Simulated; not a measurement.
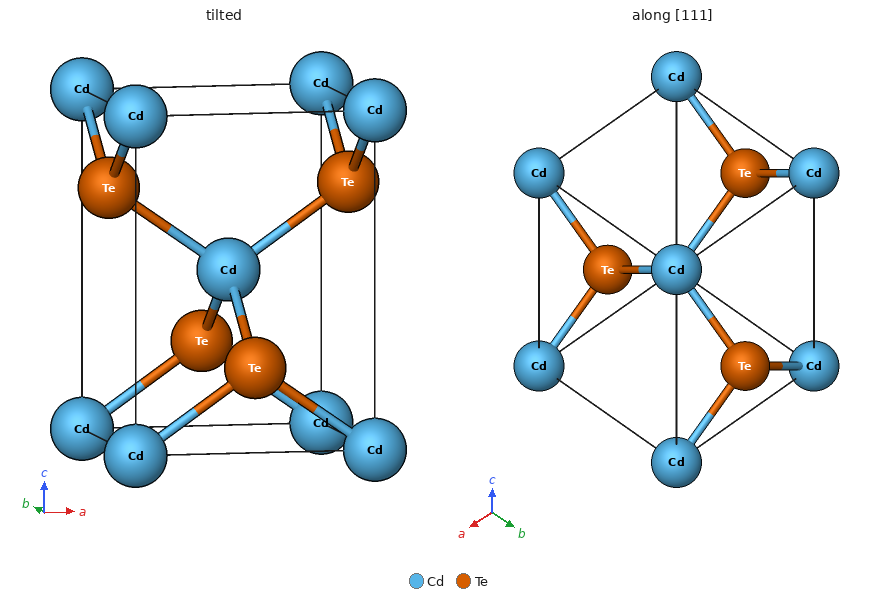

View slightly off an axis and along [111], drawn as a ball-and-stick model. The parallelepiped is the conventional unit cell.

Give a description of the structure.

The solid is CdTe. Space group: I-4m2 (No. 119). Lattice: body-centred tetragonal. Content of the cell: 2 Cd, 2 Te (Z = 2). Cd bonds to four Te in a tetrahedral arrangement. The neighbours of Te are four Cd in a tetrahedral arrangement. The bonds build a three-dimensional framework.

The model was built from a structure as deposited in the Crystallography Open Database. The cell was then strained or its atoms displaced on purpose. The program was used for an electronic-structure calculation on it.

At this level of theory the run's own cell isn't at rest (compressed, at 4 GPa), so its distances can differ from those at equilibrium, the more so the softer the solid.

The r2SCAN single point behind this (2 atoms in its input) needed 7 s of wall time on one thread of virtual AMD Turin (Zen 5), with a peak memory of 0.65 GiB. The host was shared, so the time is rough. The program was a development build.
